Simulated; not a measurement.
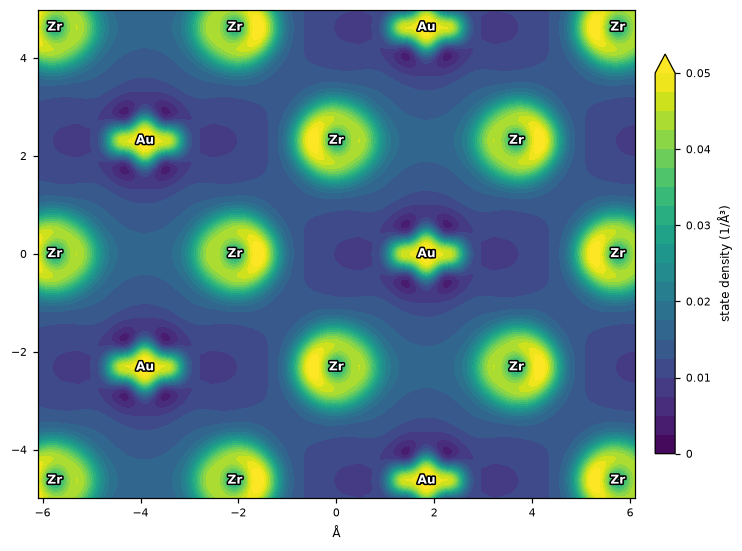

Zr₂Au. Density of the Kohn–Sham states from −0.25 to +0.25 eV about the Fermi level (the states at the Fermi level), scaled to one electron a cell: a map on the (11̄0) plane of the conventional cell.

Space group I4/mmm. Spin-orbit coupling, left out here, splits and shifts the levels of such heavy elements, by tenths of an eV up to several eV.

All numbers below come from DFT PBEsol, scalar-relativistic, plane waves, PAW.

In a PAW calculation such maps are meaningful between the atoms, not at the nuclei.

### Which atoms and orbitals make up these states?

Löwdin projections on the PAW files' atomic orbitals give Zr 4d (85 %) and Zr 5s (10 %).
In space (atomic cells sized by Bader volumes) the density divides as Zr about 70 % and Au about 30 %. The two measures disagree here: the projection uses a minimal set of atomic orbitals, while the spatial cells share out diffuse density by volume.

Cost of the run: 14 s on 1 thread of Arm Neoverse N1, with other jobs on the host, peak memory 0.41 GiB.
